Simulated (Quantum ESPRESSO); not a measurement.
**A series of single points on PbS**

System: PbS (Fm-3m, 2 atoms in the cell).
Method: Kohn-Sham DFT of a periodic cell, r2SCAN, SG15 PBE 1.2, no spin polarisation (Quantum ESPRESSO 7.5).

The 7 runs differ only in the geometry, by an even scaling of the cell at fixed fractional positions. The structure derives from an entry of the Crystallography Open Database.

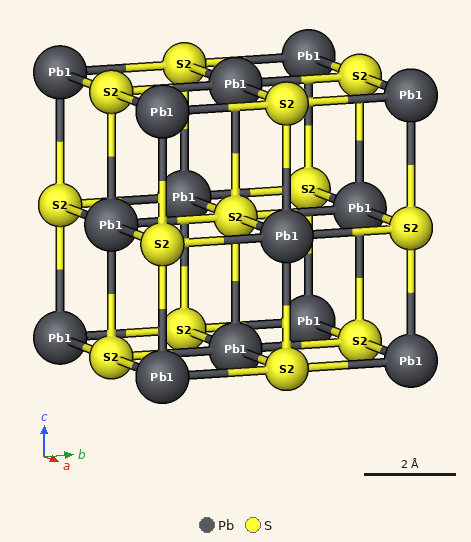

Figure 1. The structure of run 4 (ball-and-stick view of the cell 4 times as large as that of the calculation, set on its symmetry axes, seen slightly off an axis; atoms are numbered from 1 in the order of the input).

### Input of run 4
```
&CONTROL
  calculation = 'scf'
  prefix = 'pwscf'
  outdir = './tmp'
  pseudo_dir = './pseudo'
  tstress = .true.
  disk_io = 'nowf'
/
&SYSTEM
  ibrav = 0
  nat = 2
  ntyp = 2
  ecutwfc = 56
  nbnd = 16
  input_dft = 'r2scan'
  occupations = 'smearing'
  smearing = 'fd'
  degauss = 0.00367493
  nosym = .true.
  nr1 = 40
  nr2 = 40
  nr3 = 40
/
&ELECTRONS
  conv_thr = 1d-08
  electron_maxstep = 120
  mixing_beta = 0.5
/
ATOMIC_SPECIES
Pb   207.2000 Pb_ONCV_PBE-1.2.upf
S     32.0600 S_ONCV_PBE-1.2.upf
CELL_PARAMETERS angstrom
   0.0000000000    2.9657500000    2.9657500000
   2.9657500000    0.0000000000    2.9657500000
   2.9657500000    2.9657500000    0.0000000000
ATOMIC_POSITIONS crystal
Pb     0.0000000000    0.0000000000    0.0000000000
S      0.5000000000    0.5000000000    0.5000000000
K_POINTS automatic
6 6 6 0 0 0
```

Command:
```bash
OMP_NUM_THREADS=1 mpirun -n 4 pw.x -nk 4 -in pw.in > pw.out
```

Lattice vectors (Å) and fractional positions of run 4:
```
   0.000000    2.965750    2.965750
   2.965750    0.000000    2.965750
   2.965750    2.965750    0.000000
Pb  0.000000  0.000000  0.000000
S   0.500000  0.500000  0.500000
```

Run 6 differs from it as follows:
```diff
-   0.0000000000    2.9657500000    2.9657500000
-   2.9657500000    0.0000000000    2.9657500000
-   2.9657500000    2.9657500000    0.0000000000
+   0.0000000000    3.0047775019    3.0047775019
+   3.0047775019    0.0000000000    3.0047775019
+   3.0047775019    3.0047775019    0.0000000000
```

### Results, with one run withheld

| run | volume per atom (Å³) | free energy per atom, from the lowest run given (meV) | pressure (GPa) | gap on the mesh (eV) |
| --- | --- | --- | --- | --- |
| 1 | 24.521 | 20.90 | 4.35 | 0.52 |
| 2 | 25.042 | 9.15 | 2.75 | 0.61 |
| 3 | 25.564 | 2.34 | 1.30 | 0.69 |
| 4 | 26.086 | 0.00 | 0.01 | 0.76 |
| 5 | 26.607 | 1.64 | −1.15 | 0.83 |
| 6 | 27.129 | ? | ? | ? |
| 7 | 27.651 | 15.30 | −3.11 | 0.94 |

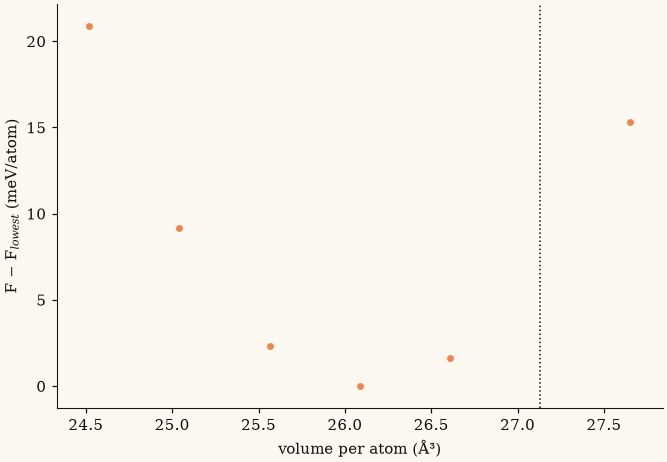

Figure 2. Free energy per atom of the runs given; the dotted line marks run 6.

Fit the runs given and predict run 6.

A cubic polynomial in V^(−2/3) (the Birch–Murnaghan form), fitted to the 6 runs given, misses them by under 0.01 meV per atom. With x = V^(−2/3) − 0.11430 Å⁻², it reads F = 0.42915 + 1236.7 x + 8.6873e+05 x² + 1.8101e+06 x³ (meV per atom). At run 6 it gives 6.86 meV per atom, and the run itself gives 6.87. The slope of the fit gives a pressure −dF/dV of −2.11 GPa there, and the run prints −2.19 GPa. The two needn't agree exactly: the fit is approximate, and the printed stress carries an error of its own. The fit has its minimum at 26.122 Å³ per atom, where V d²F/dV² gives 60.8 GPa: the bulk modulus at this level, since symmetry fixes the shape and the positions. The gap on the mesh goes, without turning, from 0.52 eV in run 1 to 0.94 eV in run 7; run 6 has 0.89 eV. These are gaps of this functional on this mesh, which can miss the band edges; they aren't the measured gap.

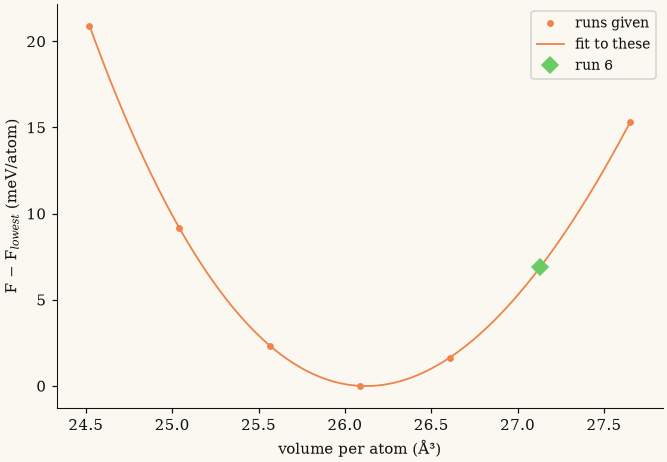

Figure 3. The fit and the withheld run.

### Some lines of the output (run 6)
```
[...]
     number of k points=   112  Fermi-Dirac smearing, width (Ry)=  0.0037
     total energy              =    -132.67630131 Ry
     total energy              =    -132.79284940 Ry
     total energy              =    -132.79699852 Ry
     total energy              =    -132.80391565 Ry
     total energy              =    -132.80405799 Ry
     total energy              =    -132.80406842 Ry
     total energy              =    -132.80407061 Ry
     total energy              =    -132.80407068 Ry
     the Fermi energy is     8.5722 ev
!    total energy              =    -132.80407069 Ry
     The total energy is F=E-TS. E is the sum of the following terms:
     Computing stress (Cartesian axis) and pressure
          total   stress  (Ry/bohr**3)                   (kbar)     P=      -21.87
```

Notes: Further notes kept with the run: potentials made for another functional. Points of doubt noted for this run: potentials made for another functional. Spin–orbit coupling is left out, which matters for Pb.

Time and hardware: 7 timed runs behind this (r2SCAN single point; inputs of 2 atoms) needed 61 to 72 s of wall time each (median 66 s), on 4 MPI ranks of AMD EPYC 7R43 (Zen 3). The hosts were shared with other jobs, which can slow a run.
